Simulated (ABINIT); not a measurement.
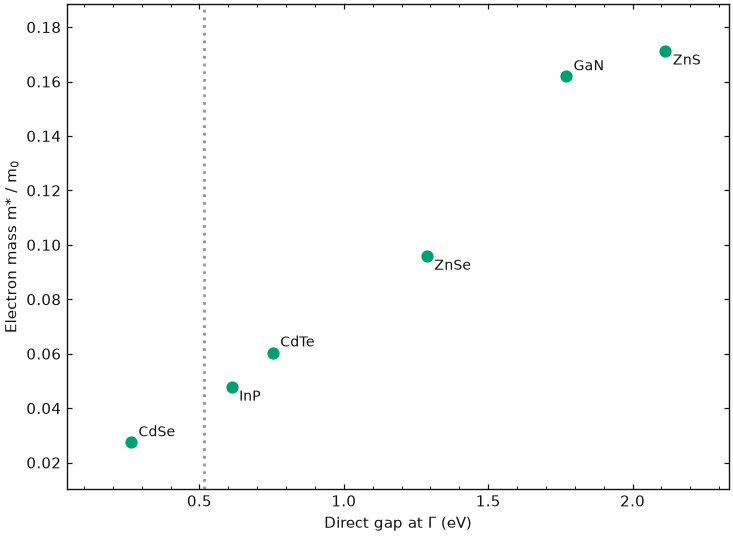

Electron mass at the conduction-band bottom at Γ (harmonic mean of the principal masses, from density-functional perturbation theory in ABINIT) against the direct gap on the same cell, functional and potentials, for zincblende compounds. No spin polarisation, no spin-orbit coupling; potentials: JTH PAW LDA v2.0, PseudoDojo NC SR LDA v0.4.1 standard, PseudoDojo NC SR PBE v0.4.1 standard and PseudoDojo NC SR PBEsol v0.4 stringent.

| compound | functional | a (Å) | gap at Γ (eV) | m*/m0 |
| --- | --- | --- | --- | --- |
| CdSe | LDA | 6.141 | 0.262 | 0.0274 |
| InP | PBEsol | 5.861 | 0.611 | 0.048 |
| CdTe | PBEsol | 6.410 | 0.753 | 0.060 |
| ZnSe | PBE | 5.668 | 1.287 | 0.096 |
| GaN | LDA | 4.507 | 1.769 | 0.162 |
| ZnS | PBE | 5.404 | 2.113 | 0.171 |

GaAs (PBE, a = 5.653 Å) has a gap of 0.517 eV (dotted line). Estimate its electron mass.

The two-band k·p rule m0/m* = 1 + Ep/Eg turns each pair into an energy Ep: CdSe 9.3, InP 12.2, CdTe 11.7, ZnSe 12.1, GaN 9.2 and ZnS 10.2 eV, with a median of 11.0 eV. Ep varies from compound to compound, so the gap fixes the mass only roughly. With the median, m*/m0 = 1/(1 + 11.0/0.517) = 0.045. The run gives 0.0300 (Ep = 16.7 eV), so the estimate is 50 % high.

This Ep is only what the two-band rule gives at this level of theory; tabulated Kane energies are larger. An understated gap makes such a mass too light. Spin-orbit coupling is left out, which matters for Te, In, Se and As. GaAs and ZnSe: the cell was built from a pattern and not relaxed, so its bond lengths can be off. The usual form of CdSe is wurtzite, though both occur. The usual form of GaN is wurtzite.

Run times: 14 timed runs behind this (inputs of 2 atoms) needed 10 s to 4.9 min of wall time each (median 49 s), on one thread of various AMD EPYC, Arm Neoverse and Intel Xeon processors. Among them: LDA single point (2 runs), 12 to 16 s each; PBE single point (3 runs), 38 s to 2.3 min each; PBEsol single point (2 runs), 39 to 91 s each. Launch command: `abinit run.abi > log 2>&1`. This isn't a like-for-like benchmark. The hosts were shared with other jobs, which can slow a run.
